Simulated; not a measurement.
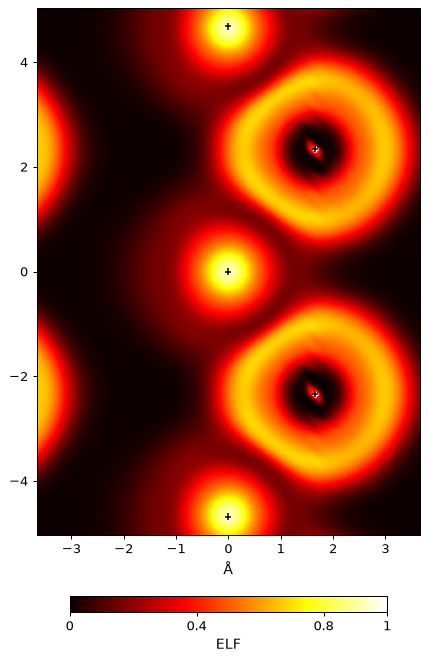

The ELF on a plane through atoms (crosses mark nuclei in the plane).

All numbers below come from an electronic-structure code, DFT PBE, scalar-relativistic, plane waves, PAW.

Candidates:
A. CdTe, a = 6.62 Å, b = 6.62 Å, c = 6.62 Å, α = 90.00°, β = 90.00°, γ = 90.00°. Space group F-43m; a cell that goes back to a database of computed crystals (as listed there, or changed since), not necessarily the ambient phase.
B. GaP, a = 5.51 Å, b = 5.51 Å, c = 5.51 Å, α = 90.00°, β = 90.00°, γ = 90.00°. Space group F-43m; a cell that goes back to a database of computed crystals (as listed there, or changed since), not necessarily the ambient phase.
C. MgGa₁₅P₁₆ (cell with a defect), a = 9.54 Å, b = 9.54 Å, c = 9.54 Å, α = 109.47°, β = 109.47°, γ = 109.47°. Spin-polarised.

> Which candidate gave the map?

Candidate A: CdTe on the (011) plane of the conventional cell, which holds Cd and Te. Cd–Te (2.87 Å): the ELF is about 0.50 at the midpoint and 0.15 at its lowest between the atoms.

Wall-clock times: PBE cell relaxation (2 runs, 2 atoms), 2.2 to 2.7 s each; PBE relaxation (32 atoms), 98 s. They ran on 8 threads of Arm Neoverse N1 or Arm Neoverse V1. This isn't a like-for-like benchmark. The hosts were shared with other jobs. The program was a development build.
